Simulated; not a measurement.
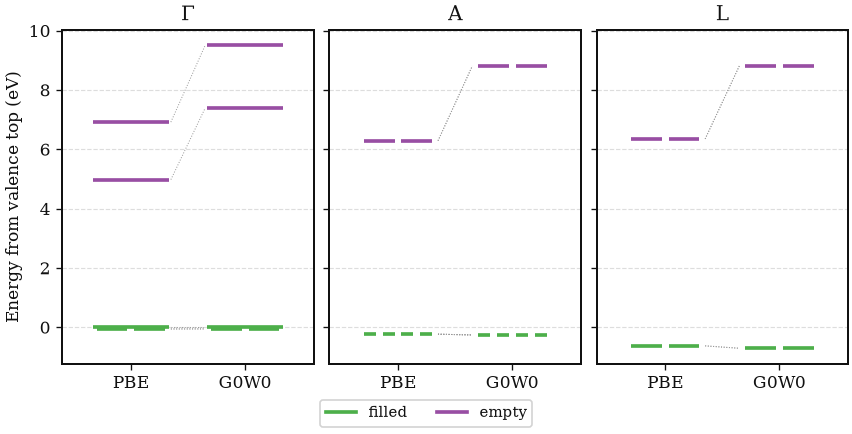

Levels at Γ, A and L in PBE and in G0W0, each set counted from its own valence top. Degenerate partners of corrected states are drawn at the same energy.

System: wurtzite LiBr, space group P6_3mc, 4 atoms in the cell, relaxed with r2SCAN; a = 4.157 Å, c = 6.689 Å (hexagonal axes). Starting point: PBE, built-in PAW set, no spin polarisation, no spin-orbit coupling, 6×6×2 k mesh, 420 eV cutoff, fixed occupations. Many-body step: G0W0 with empty bands 298, screening cutoff 120 eV and frequency treatment contour deformation.

**What does G0W0 do to the gap?**

Over the k points that were corrected, the smallest gap goes from 4.98 eV in PBE (direct at Γ) to 7.39 eV in G0W0 (direct at Γ), a change of +2.41 eV (+48 %).

**Is the correction a rigid shift of the empty levels?**

Counted from the valence top, the lowest empty level moves by +2.41 eV at Γ, +2.52 eV at A and +2.47 eV at L; over the 12 points that were corrected the shifts run from +2.39 to +2.62 eV: a spread of 0.23 eV on a mean of 2.50 eV, so one scissor shift describes this level only roughly. The top filled level also moves against the valence top, by −0.12 eV at K.

**What are the quasiparticle weights at the band edges?**

The quasiparticle weight (renormalisation factor) lies between 0.80 and 0.85 for the top filled and first empty levels.

| k point | PBE direct gap (eV) | G0W0 direct gap (eV) |
| --- | --- | --- |
| Γ | 4.98 | 7.39 |
| A | 6.52 | 9.06 |
| L | 6.98 | 9.53 |

The k mesh is coarse (spacing up to 0.47 Å⁻¹), so the values aren't converged. Spin-orbit coupling is left out, which matters for Br. The usual form of LiBr is rocksalt. Bands, cutoffs and mesh are finite, so these values aren't at the basis limit.

Cost: the run behind this (4 atoms in its input) needed 6.3 min of wall time on 2 threads of Arm Neoverse N1, with a peak memory of 0.9 GiB. The command was `dft run input.yaml --threads 2 --pin off --max-ram 2211MiB --backend cpu --events-out ev --progress --plain --runs-dir out`. The host was shared with other jobs. The program was a development build.
